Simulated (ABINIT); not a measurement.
# Geometry relaxation of Ti (part 2 of 2)

The same run, continued: Ti (Im-3m, 1 atom in the cell); Kohn-Sham DFT of a periodic cell, PBEsol, PseudoDojo NC SR PBEsol v0.4.1 standard, no spin polarisation (ABINIT 10.8.3); cutoff 1142.88 eV, 8×8×8 k-mesh, fermi-dirac of 0.05 eV. The structure derives from an entry of the Crystallography Open Database.

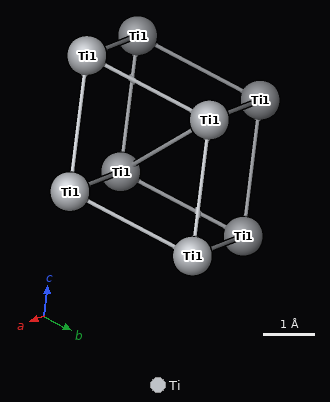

The geometry at step 2 of the log (ball-and-stick view of the cell of the calculation, seen slightly off an axis; atoms are numbered from 1 in the order of the input).

**Log, continued**
```
--- !ResultsGS
iteration_state: {dtset: 1, itime: 3, icycle: 1, }
comment   : Summary of ground state results
lattice_vectors:
- [ -3.0311553,   3.0311553,   3.0311553, ]
- [  3.0311553,  -3.0311553,   3.0311553, ]
- [  3.0311553,   3.0311553,  -3.0311553, ]
lattice_lengths: [   5.25012,    5.25012,    5.25012, ]
lattice_angles: [109.471, 109.471, 109.471, ] # degrees, (23, 13, 12)
lattice_volume:   1.1139984E+02
convergence: {deltae: -1.350E-13, res2:  1.320E-13, residm:  2.469E-10, diffor: null, }
etotal    :  -5.92973973E+01
entropy   :   0.00000000E+00
fermie    :   3.75356424E-01
cartesian_stress_tensor: # hartree/bohr^3
- [ -1.14651578E-05,   0.00000000E+00,   0.00000000E+00, ]
- [  0.00000000E+00,  -1.14651578E-05,   0.00000000E+00, ]
- [  0.00000000E+00,   0.00000000E+00,  -1.14651578E-05, ]
pressure_GPa:   3.3732E-01
xred      :
- [  0.0000E+00,   0.0000E+00,   0.0000E+00, Ti]
cartesian_forces: # hartree/bohr
- [ -0.00000000E+00,  -0.00000000E+00,  -0.00000000E+00, ]
force_length_stats: {min:   0.00000000E+00, max:   0.00000000E+00, mean:   0.00000000E+00, }
...

 Integrated electronic density in atomic spheres:
 ------------------------------------------------
 Atom  Sphere_radius  Integrated_density
    1        2.00000          9.56824910

---OUTPUT-----------------------------------------------------------------------

 Cartesian coordinates (xcart) [bohr]
  0.00000000000000E+00  0.00000000000000E+00  0.00000000000000E+00
 Reduced coordinates (xred)
  0.00000000000000E+00  0.00000000000000E+00  0.00000000000000E+00
 Cartesian forces (fcart) [Ha/bohr]; max,rms= 0.00000E+00 0.00000E+00 (free atoms)
 -0.00000000000000E+00 -0.00000000000000E+00 -0.00000000000000E+00
 Gradient of E wrt nuclear positions in reduced coordinates (gred)
 -0.00000000000000E+00 -0.00000000000000E+00 -0.00000000000000E+00
 Scale of Primitive Cell (acell) [bohr]
  5.25011500803478E+00  5.25011500803478E+00  5.25011500803478E+00
 Real space primitive translations (rprimd) [bohr]
 -3.03115531316537E+00  3.03115531316537E+00  3.03115531316537E+00
  3.03115531316537E+00 -3.03115531316537E+00  3.03115531316537E+00
  3.03115531316537E+00  3.03115531316537E+00 -3.03115531316537E+00
 Unitary Cell Volume (ucvol) [Bohr^3]=  1.11399838313304E+02
 Angles (23,13,12)= [degrees]
  1.09471220634491E+02  1.09471220634491E+02  1.09471220634491E+02
 Lengths [Bohr]
  5.25011500803478E+00  5.25011500803478E+00  5.25011500803478E+00
 Stress tensor in cartesian coordinates (strten) [Ha/bohr^3]
 -1.14651578454715E-05  0.00000000000000E+00  0.00000000000000E+00
  0.00000000000000E+00 -1.14651578454680E-05  0.00000000000000E+00
  0.00000000000000E+00  0.00000000000000E+00 -1.14651578454698E-05
 Total energy (etotal) [Ha]= -5.92973973494143E+01

 Difference of energy with previous step (new-old):
           Absolute (Ha)=-4.28702E-04
           Relative     =-7.22973E-06

--- Iteration: ( 4/50) Internal Cycle: (1/1)
--------------------------------------------------------------------------------

---SELF-CONSISTENT-FIELD CONVERGENCE--------------------------------------------

--- !BeginCycle
iteration_state: {dtset: 1, itime: 4, icycle: 1, }
solver: {iscf: 7, nstep: 80, nline: 4, wfoptalg: 0, }
tolerances: {tolvrs: 1.00E-12, }
...

     iter   Etot(hartree)      deltaE(h)  residm     vres2
 ETOT  1  -59.297267193672    -5.930E+01 1.061E-07 8.640E-01
 ETOT  2  -59.297316346005    -4.915E-05 6.659E-07 4.909E-01
 ETOT  3  -59.297399043030    -8.270E-05 3.462E-06 7.368E-04
 ETOT  4  -59.297399186957    -1.439E-07 7.357E-08 2.465E-06
 ETOT  5  -59.297399187420    -4.633E-10 4.033E-09 1.449E-08
 ETOT  6  -59.297399187424    -4.071E-12 3.862E-10 1.704E-10
 ETOT  7  -59.297399187423     9.095E-13 6.264E-11 8.001E-12
 ETOT  8  -59.297399187422     1.414E-12 5.037E-12 4.232E-15

 At SCF step    8       vres2   =  4.23E-15 < tolvrs=  1.00E-12 =>converged.

 Cartesian components of stress tensor (hartree/bohr^3)
  sigma(1 1)=  4.36020159E-07  sigma(3 2)=  0.00000000E+00
  sigma(2 2)=  4.36020159E-07  sigma(3 1)=  0.00000000E+00
  sigma(3 3)=  4.36020159E-07  sigma(2 1)=  0.00000000E+00

--- !ResultsGS
iteration_state: {dtset: 1, itime: 4, icycle: 1, }
comment   : Summary of ground state results
lattice_vectors:
- [ -3.0341870,   3.0341870,   3.0341870, ]
- [  3.0341870,  -3.0341870,   3.0341870, ]
- [  3.0341870,   3.0341870,  -3.0341870, ]
lattice_lengths: [   5.25537,    5.25537,    5.25537, ]
lattice_angles: [109.471, 109.471, 109.471, ] # degrees, (23, 13, 12)
lattice_volume:   1.1173444E+02
convergence: {deltae:  1.414E-12, res2:  4.232E-15, residm:  5.037E-12, diffor: null, }
etotal    :  -5.92973992E+01
entropy   :   0.00000000E+00
fermie    :   3.73987865E-01
cartesian_stress_tensor: # hartree/bohr^3
- [  4.36020159E-07,   0.00000000E+00,   0.00000000E+00, ]
- [  0.00000000E+00,   4.36020159E-07,   0.00000000E+00, ]
- [  0.00000000E+00,   0.00000000E+00,   4.36020159E-07, ]
pressure_GPa:  -1.2828E-02
xred      :
- [  0.0000E+00,   0.0000E+00,   0.0000E+00, Ti]
cartesian_forces: # hartree/bohr
- [ -0.00000000E+00,  -0.00000000E+00,  -0.00000000E+00, ]
force_length_stats: {min:   0.00000000E+00, max:   0.00000000E+00, mean:   0.00000000E+00, }
...

 Integrated electronic density in atomic spheres:
 ------------------------------------------------
 Atom  Sphere_radius  Integrated_density
    1        2.00000          9.56033107

---OUTPUT-----------------------------------------------------------------------

 Cartesian coordinates (xcart) [bohr]
  0.00000000000000E+00  0.00000000000000E+00  0.00000000000000E+00
 Reduced coordinates (xred)
  0.00000000000000E+00  0.00000000000000E+00  0.00000000000000E+00
 Cartesian forces (fcart) [Ha/bohr]; max,rms= 0.00000E+00 0.00000E+00 (free atoms)
 -0.00000000000000E+00 -0.00000000000000E+00 -0.00000000000000E+00
 Gradient of E wrt nuclear positions in reduced coordinates (gred)
 -0.00000000000000E+00 -0.00000000000000E+00 -0.00000000000000E+00
 Scale of Primitive Cell (acell) [bohr]
  5.25536612904116E+00  5.25536612904116E+00  5.25536612904116E+00
 Real space primitive translations (rprimd) [bohr]
 -3.03418704929196E+00  3.03418704929196E+00  3.03418704929196E+00
  3.03418704929196E+00 -3.03418704929196E+00  3.03418704929196E+00
  3.03418704929196E+00  3.03418704929196E+00 -3.03418704929196E+00
 Unitary Cell Volume (ucvol) [Bohr^3]=  1.11734436304794E+02
 Angles (23,13,12)= [degrees]
  1.09471220634491E+02  1.09471220634491E+02  1.09471220634491E+02
 Lengths [Bohr]
  5.25536612904116E+00  5.25536612904116E+00  5.25536612904116E+00
 Stress tensor in cartesian coordinates (strten) [Ha/bohr^3]
  4.36020158903552E-07  0.00000000000000E+00  0.00000000000000E+00
  0.00000000000000E+00  4.36020158900083E-07  0.00000000000000E+00
  0.00000000000000E+00  0.00000000000000E+00  4.36020158898348E-07
 Total energy (etotal) [Ha]= -5.92973991874216E+01

 Difference of energy with previous step (new-old):
           Absolute (Ha)=-1.83801E-06
           Relative     =-3.09964E-08

--- Iteration: ( 5/50) Internal Cycle: (1/1)
--------------------------------------------------------------------------------

---SELF-CONSISTENT-FIELD CONVERGENCE--------------------------------------------

--- !BeginCycle
iteration_state: {dtset: 1, itime: 5, icycle: 1, }
solver: {iscf: 7, nstep: 80, nline: 4, wfoptalg: 0, }
tolerances: {tolvrs: 1.00E-12, }
...

     iter   Etot(hartree)      deltaE(h)  residm     vres2
 ETOT  1  -59.297399011034    -5.930E+01 1.500E-09 1.169E-03
 ETOT  2  -59.297399077945    -6.691E-08 9.283E-10 6.663E-04
 ETOT  3  -59.297399189990    -1.120E-07 4.693E-09 8.801E-07
 ETOT  4  -59.297399190167    -1.765E-10 1.026E-10 3.117E-09
 ETOT  5  -59.297399190166     1.371E-12 4.730E-12 1.116E-11
 ETOT  6  -59.297399190165     6.395E-13 4.483E-13 2.080E-13

 At SCF step    6       vres2   =  2.08E-13 < tolvrs=  1.00E-12 =>converged.

 Cartesian components of stress tensor (hartree/bohr^3)
  sigma(1 1)=  1.45781181E-09  sigma(3 2)=  0.00000000E+00
  sigma(2 2)=  1.45781182E-09  sigma(3 1)=  0.00000000E+00
  sigma(3 3)=  1.45781181E-09  sigma(2 1)=  0.00000000E+00

--- !ResultsGS
iteration_state: {dtset: 1, itime: 5, icycle: 1, }
comment   : Summary of ground state results
lattice_vectors:
- [ -3.0340757,   3.0340757,   3.0340757, ]
- [  3.0340757,  -3.0340757,   3.0340757, ]
- [  3.0340757,   3.0340757,  -3.0340757, ]
lattice_lengths: [   5.25517,    5.25517,    5.25517, ]
lattice_angles: [109.471, 109.471, 109.471, ] # degrees, (23, 13, 12)
lattice_volume:   1.1172213E+02
convergence: {deltae:  6.395E-13, res2:  2.080E-13, residm:  4.483E-13, diffor: null, }
etotal    :  -5.92973992E+01
entropy   :   0.00000000E+00
fermie    :   3.74038055E-01
cartesian_stress_tensor: # hartree/bohr^3
- [  1.45781181E-09,   0.00000000E+00,   0.00000000E+00, ]
- [  0.00000000E+00,   1.45781182E-09,   0.00000000E+00, ]
- [  0.00000000E+00,   0.00000000E+00,   1.45781181E-09, ]
pressure_GPa:  -4.2890E-05
xred      :
- [  0.0000E+00,   0.0000E+00,   0.0000E+00, Ti]
cartesian_forces: # hartree/bohr
- [ -0.00000000E+00,  -0.00000000E+00,  -0.00000000E+00, ]
force_length_stats: {min:   0.00000000E+00, max:   0.00000000E+00, mean:   0.00000000E+00, }
...

 Integrated electronic density in atomic spheres:
 ------------------------------------------------
 Atom  Sphere_radius  Integrated_density
    1        2.00000          9.56023955

---OUTPUT-----------------------------------------------------------------------

 Cartesian coordinates (xcart) [bohr]
  0.00000000000000E+00  0.00000000000000E+00  0.00000000000000E+00
 Reduced coordinates (xred)
  0.00000000000000E+00  0.00000000000000E+00  0.00000000000000E+00
 Cartesian forces (fcart) [Ha/bohr]; max,rms= 0.00000E+00 0.00000E+00 (free atoms)
 -0.00000000000000E+00 -0.00000000000000E+00 -0.00000000000000E+00
 Gradient of E wrt nuclear positions in reduced coordinates (gred)
 -0.00000000000000E+00 -0.00000000000000E+00 -0.00000000000000E+00
 Scale of Primitive Cell (acell) [bohr]
  5.25517318856840E+00  5.25517318856840E+00  5.25517318856840E+00
 Real space primitive translations (rprimd) [bohr]
 -3.03407565505807E+00  3.03407565505807E+00  3.03407565505807E+00
  3.03407565505807E+00 -3.03407565505807E+00  3.03407565505807E+00
  3.03407565505807E+00  3.03407565505807E+00 -3.03407565505807E+00
 Unitary Cell Volume (ucvol) [Bohr^3]=  1.11722130423730E+02
 Angles (23,13,12)= [degrees]
  1.09471220634491E+02  1.09471220634491E+02  1.09471220634491E+02
 Lengths [Bohr]
  5.25517318856840E+00  5.25517318856840E+00  5.25517318856840E+00
 Stress tensor in cartesian coordinates (strten) [Ha/bohr^3]
  1.45781181223881E-09  0.00000000000000E+00  0.00000000000000E+00
  0.00000000000000E+00  1.45781181570825E-09  0.00000000000000E+00
  0.00000000000000E+00  0.00000000000000E+00  1.45781181223881E-09
 Total energy (etotal) [Ha]= -5.92973991901649E+01

 Difference of energy with previous step (new-old):
           Absolute (Ha)=-2.74329E-09
           Relative     =-4.62633E-11

 At Broyd/MD step   5, gradients are converged :
  max grad (force/stress) = 1.4578E-07 < tolmxf= 2.0000E-05 ha/bohr (free atoms)

================================================================================

 ----iterations are completed or convergence reached----

 Mean square residual over all n,k,spin=   88.280E-16; max=  44.826E-14
 reduced coordinates (array xred) for    1 atoms
       0.000000000000      0.000000000000      0.000000000000
 rms dE/dt=  0.0000E+00; max dE/dt=  0.0000E+00; dE/dt below (all hartree)
    1       0.000000000000      0.000000000000      0.000000000000

 cartesian coordinates (angstrom) at end:
    1      0.00000000000000     0.00000000000000     0.00000000000000

 cartesian forces (hartree/bohr) at end:
    1     -0.00000000000000    -0.00000000000000    -0.00000000000000
 frms,max,avg= 0.0000000E+00 0.0000000E+00   0.000E+00  0.000E+00  0.000E+00 h/b

 cartesian forces (eV/Angstrom) at end:
    1     -0.00000000000000    -0.00000000000000    -0.00000000000000
 frms,max,avg= 0.0000000E+00 0.0000000E+00   0.000E+00  0.000E+00  0.000E+00 e/A
 length scales=  5.255173188568  5.255173188568  5.255173188568 bohr
              =  2.780917888852  2.780917888852  2.780917888852 angstroms
 Fermi (or HOMO) energy (hartree) =   0.37404   Average Vxc (hartree)=  -0.43969
 Eigenvalues (hartree) for nkpt=  29  k points:
 kpt#   1, nband= 10, wtk=  0.00195, kpt=  0.0000  0.0000  0.0000 (reduced coord)
  -1.68995   -0.80461   -0.80461   -0.80461    0.15281    0.41239    0.41239    0.41239
   0.48177    0.48177
      occupation numbers for kpt#   1
   2.00000    2.00000    2.00000    2.00000    2.00000    0.00000    0.00000    0.00000
   0.00000    0.00000
 prteigrs : prtvol=0 or 1, do not print more k-points.

--- !EnergyTerms
iteration_state     : {dtset: 1, itime: 5, icycle: 1, }
comment             : Components of total free energy in Hartree
kinetic             :  2.35454606042771E+01
hartree             :  1.17702659625049E+01
xc                  : -8.65638297051157E+00
Ewald energy        : -4.31803353235113E+01
psp_core            :  1.58635018139993E+00
local_psp           : -4.47989499630166E+01
non_local_psp       :  4.36840007021033E-01
internal            : -5.92967515018365E+01
'-kT*entropy'       : -6.47688328383742E-04
total_energy        : -5.92973991901649E+01
total_energy_eV     : -1.61356443274570E+03
band_energy         : -6.98675736799472E+00
...

 Cartesian components of stress tensor (hartree/bohr^3)
  sigma(1 1)=  1.45781181E-09  sigma(3 2)=  0.00000000E+00
  sigma(2 2)=  1.45781182E-09  sigma(3 1)=  0.00000000E+00
  sigma(3 3)=  1.45781181E-09  sigma(2 1)=  0.00000000E+00

-Cartesian components of stress tensor (GPa)         [Pressure= -4.2890E-05 GPa]
- sigma(1 1)=  4.28903043E-05  sigma(3 2)=  0.00000000E+00
- sigma(2 2)=  4.28903044E-05  sigma(3 1)=  0.00000000E+00
- sigma(3 3)=  4.28903043E-05  sigma(2 1)=  0.00000000E+00

== END DATASET(S) ==============================================================
================================================================================

 -outvars: echo values of variables after computation  --------
            acell      5.2551731886E+00  5.2551731886E+00  5.2551731886E+00 Bohr
           etotal     -5.9297399190E+01
            fcart     -0.0000000000E+00 -0.0000000000E+00 -0.0000000000E+00
            rprim     -5.7735026919E-01  5.7735026919E-01  5.7735026919E-01
                       5.7735026919E-01 -5.7735026919E-01  5.7735026919E-01
                       5.7735026919E-01  5.7735026919E-01 -5.7735026919E-01
           strten      1.4578118122E-09  1.4578118157E-09  1.4578118122E-09
                       0.0000000000E+00  0.0000000000E+00  0.0000000000E+00
 Calculation completed.
```

**Trajectory as extended XYZ (Å, eV, eV/Å), 5 frames, from step=0 to step=4**
```
1
Lattice="-1.6410 1.6410 1.6410 1.6410 -1.6410 1.6410 1.6410 1.6410 -1.6410" Properties=species:S:1:pos:R:3:forces:R:3 step=0 energy=-1613.53943
Ti    0.0000    0.0000    0.0000    0.0000   0.0000   0.0000
1
Lattice="-1.6296 1.6296 1.6296 1.6296 -1.6296 1.6296 1.6296 1.6296 -1.6296" Properties=species:S:1:pos:R:3:forces:R:3 step=1 energy=-1613.55272
Ti    0.0000    0.0000    0.0000    0.0000   0.0000   0.0000
1
Lattice="-1.6040 1.6040 1.6040 1.6040 -1.6040 1.6040 1.6040 1.6040 -1.6040" Properties=species:S:1:pos:R:3:forces:R:3 step=2 energy=-1613.56438
Ti    0.0000    0.0000    0.0000    0.0000   0.0000   0.0000
1
Lattice="-1.6056 1.6056 1.6056 1.6056 -1.6056 1.6056 1.6056 1.6056 -1.6056" Properties=species:S:1:pos:R:3:forces:R:3 step=3 energy=-1613.56443
Ti    0.0000    0.0000    0.0000    0.0000   0.0000   0.0000
1
Lattice="-1.6056 1.6056 1.6056 1.6056 -1.6056 1.6056 1.6056 1.6056 -1.6056" Properties=species:S:1:pos:R:3:forces:R:3 step=4 energy=-1613.56443
Ti    0.0000    0.0000    0.0000    0.0000   0.0000   0.0000
```

This output came from the following input.

**The input**
```
# Pseudopotentials
pp_dirpath "./"
pseudos "Ti.upf"

# Structure
acell 5.3711598245 5.3711598245 5.3711598245
rprim
    -0.5773502692     0.5773502692     0.5773502692
     0.5773502692    -0.5773502692     0.5773502692
     0.5773502692     0.5773502692    -0.5773502692
ntypat 1
znucl 22
natom 1
typat 1
chkprim 0
chksymtnons 0
tolsym 1.0e-6
xred
            0.0            0.0            0.0

# Plane-wave basis
ecut 42.0
ecutsm 0.5

# k points
kptopt 1
ngkpt 8 8 8
nshiftk 1
shiftk 0.0 0.0 0.0

# Exchange and correlation
ixc -116133

# Bands and occupations
nband 10
occopt 3
tsmear 0.00183747

# SCF cycle
nstep 80
tolvrs 1.0e-12

# Output
iomode 3
prteig 0
prtebands 0
prtwf 0
prtden 0

# Relaxation
ionmov 2
optcell 2
ntime 50
tolmxf 2.0e-5
dilatmx 1.08
```

Launch command:
```bash
abinit run.abi > log 2>&1
```

**Summary**

```json
{"quantity": "outcome", "value": "converged"}
{"quantity": "space group (tolerance 0.01 Å)", "value": "Im-3m (229)"}
{"quantity": "electrons treated", "value": "12"}
{"quantity": "free energy", "value": "−1613.5644 eV"}
{"quantity": "Fermi energy", "value": "10.178 eV"}
{"quantity": "gap on the k-point mesh", "value": "none (metallic)"}
{"quantity": "pressure", "value": "0.00 GPa"}
{"quantity": "final volume", "value": "16.56 Å³"}
{"quantity": "largest force (length of the vector) at the end", "value": "under 0.001 eV/Å"}
{"quantity": "final cell", "value": "a = 2.781 Å, b = 2.781 Å, c = 2.781 Å, α = 109.47°, β = 109.47°, γ = 109.47°"}
{"quantity": "hardware", "value": "1 thread of Arm Neoverse V1, 112 GiB of memory available, shared host"}
```
